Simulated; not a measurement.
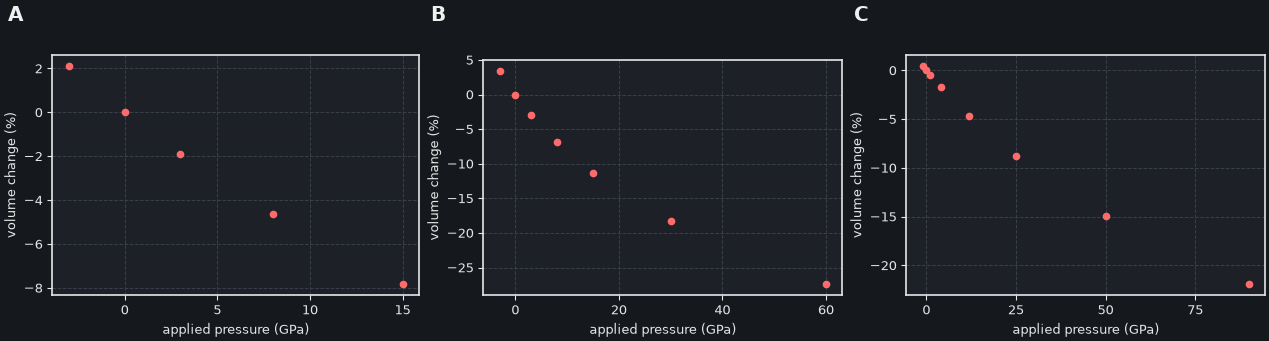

Each panel shows the volume change against applied pressure for one of these solids: AlCu₃, Pmmn (No. 59), 12.0 Å³/atom; SiC, P6_3mc (No. 186), 10.3 Å³/atom; YAu, Pm-3m (No. 221), 23.0 Å³/atom.

Method: volume, enthalpy and cell of a crystal along a series of hydrostatic pressures at zero temperature, keeping its symmetry; changes are against the given cell; the k mesh follows the cell and the gap; plane waves with PAW datasets, Γ-centred k mesh. Level: r2SCAN, no spin polarisation.

Which panel belongs to which solid?

A is AlCu₃ (volume change from −7.83 % to 2.11 %); B is YAu (volume change from −27.43 % to 3.46 %); C is SiC (volume change from −21.93 % to 0.44 %).

For SiC, limits of the calculation: far from the equilibrium volume.

For YAu, limits of the calculation: far from the equilibrium volume.

Time and hardware: 20 timed runs behind this (inputs of 2 to 8 atoms) took 22 s to 5.7 min of wall time each (median 36 s), on 1 to 2 threads of Arm Neoverse V2 or Intel Xeon Platinum 8375C (Ice Lake). The hosts were shared, so the times are rough. The program was a development build.
